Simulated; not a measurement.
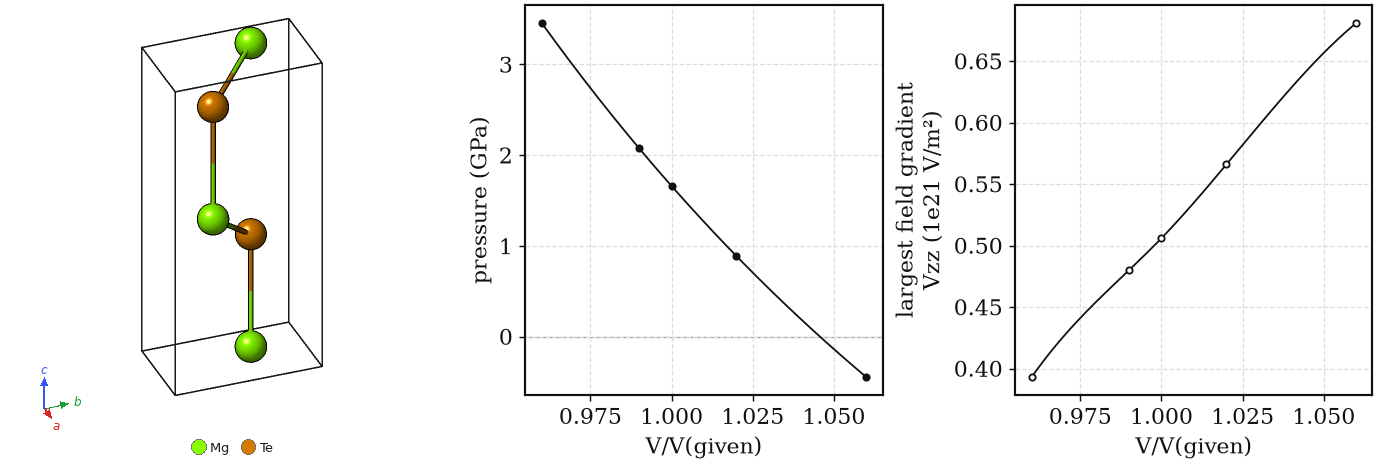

The plot gives the computed pressure and largest field gradient Vzz against V/V(given) for MgTe, space group P6_3mc (No. 186). The conventional cell is drawn beside the plot.

The given structure:
```
CELL_PARAMETERS angstrom
4.54000 0.00000 0.00000
-2.27000 3.93176 0.00000
0.00000 0.00000 7.39500
ATOMIC_POSITIONS crystal
Mg 0.33333 0.66667 0.00000
Mg 0.66667 0.33333 0.50000
Te 0.33333 0.66667 0.37000
Te 0.66667 0.33333 0.87000
```

Calculation: periodic Kohn-Sham DFT of a crystal at fixed atoms, scaled to the stated factor times the given cell; pressure positive in compression. Level: PBE.

- method: frozen-core PAW
- relativity: scalar
- k mesh: 9×9×5
- occupations: Fermi–Dirac
- smearing width: 0.03 eV
- wave cutoff: 420 eV
- PAW set: soft_2

V(given) is 33.00 Å³/atom.

Read off the course of the pressure.

Answer. It falls from 3.457 GPa at V/V(given) 0.96 to −0.447 GPa at 1.06, and changes sign near 1.05.

What does the largest field gradient Vzz do across the range?

Answer. It rises from 0.393 1e21 V/m² at V/V(given) 0.96 to 0.681 1e21 V/m² at 1.06.

Keep in mind: field gradient without spin-orbit coupling on heavy atoms; no spin-orbit coupling on heavy atoms; the atomic fractions, and in a volume scan the shape, are frozen while scaling, which makes layered, chain and framework solids too stiff.

The computed values:

```
V/V(given)  pressure (GPa)  largest field gradient Vzz (1e21 V/m²)
      0.96           3.457                                   0.393
      0.99           2.076                                   0.480
      1.00           1.660                                   0.506
      1.02           0.887                                   0.566
      1.06          -0.447                                   0.681
```

Time and hardware: 5 timed runs behind this (inputs of 4 atoms) took 15 to 55 s of wall time each (median 15 s), on one thread of Arm Neoverse V1 or Intel Xeon Platinum 8488C (Sapphire Rapids). Launch command: `dft run input.yaml --threads 1 --pin off --max-ram 6144MiB --backend cpu --events-out ev --progress --plain --runs-dir out`. The hosts were shared, so the times are rough. The program was a development build.
